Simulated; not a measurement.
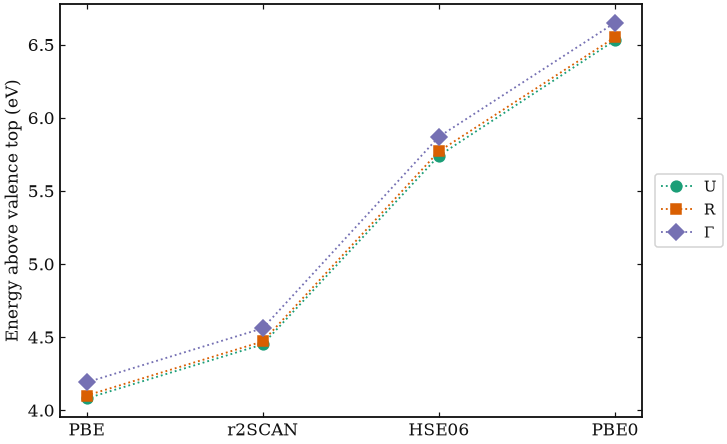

Lowest conduction level at each named k point, counted from the valence-band top at Y, by several methods on one cell of Li3VO4, space group Pmn2_1, 16 atoms in the cell, relaxed with r2SCAN; a = 6.28 Å, b = 5.41 Å, c = 4.93 Å, α = 90.00°, β = 90.00°, γ = 90.00°. All runs are without spin-orbit coupling and carry no moments. In reduced coordinates of the cell that was run, U is (−0.5, 0, −0.5), R is (−0.5, −0.5, −0.5) and Y is (0, −0.5, 0). The cell is at 4 GPa in PBE.

Q: Does PBE0 shift these levels rigidly from PBE?

A: The shifts are +2.45 eV at U, +2.45 eV at R and +2.46 eV at Γ, and at points that aren't plotted +2.46 eV (X), +2.45 eV (Y), +2.44 eV (S), +2.45 eV (Z) and +2.45 eV (T): over the named points that both runs hold, a spread of 0.02 eV on a mean of 2.45 eV, so one shift describes them well.

Q: How do the methods rank at U?

A: From low to high: PBE 4.08, r2SCAN 4.45, HSE06 5.74, PBE0 6.53 eV.

| method | program | U (eV) | R (eV) | Γ (eV) |
| --- | --- | --- | --- | --- |
| PBE | unnamed code | 4.08 | 4.10 | 4.19 |
| r2SCAN | unnamed code | 4.45 | 4.47 | 4.56 |
| HSE06 | unnamed code | 5.74 | 5.77 | 5.87 |
| PBE0 | unnamed code | 6.53 | 6.55 | 6.65 |

Settings. PBE: built-in PAW set, 4×6×6 k mesh, 420 eV cutoff, Fermi-Dirac smearing of 0.02 eV. r2SCAN: built-in PAW set, 4×6×6 k mesh, 500 eV cutoff, fixed occupations. HSE06: built-in PAW set, 2×4×4 k mesh, 420 eV cutoff, fixed occupations. PBE0: built-in PAW set, 2×4×4 k mesh, 420 eV cutoff, fixed occupations.

The cell comes from a database of computed structures, and whether it is the stable form of this composition wasn't checked. r2SCAN, HSE06 and PBE0: the PAW data sets were made with another functional. LDA, GGA and most meta-GGA functionals understate gaps. HSE06 and PBE0: the k mesh is coarse, so the values aren't converged, least of all with exact exchange. In reduced coordinates of the cell that was run, X is (0, 0, −0.5), Y is (0, −0.5, 0), S is (0, −0.5, −0.5), Z is (−0.5, 0, 0) and T is (−0.5, −0.5, 0).

Wall times with 16 atoms in the input: PBE band structure, 6 s; r2SCAN single point, 6.9 s; HSE06 single point, 76 s; PBE0 single point, 2.7 min. They ran on one NVIDIA H100 GPU, with 2 threads of AMD EPYC 7R13 (Zen 3). Each time covers all that its run computed. The hosts were shared, so the times are rough. The program was a development build.
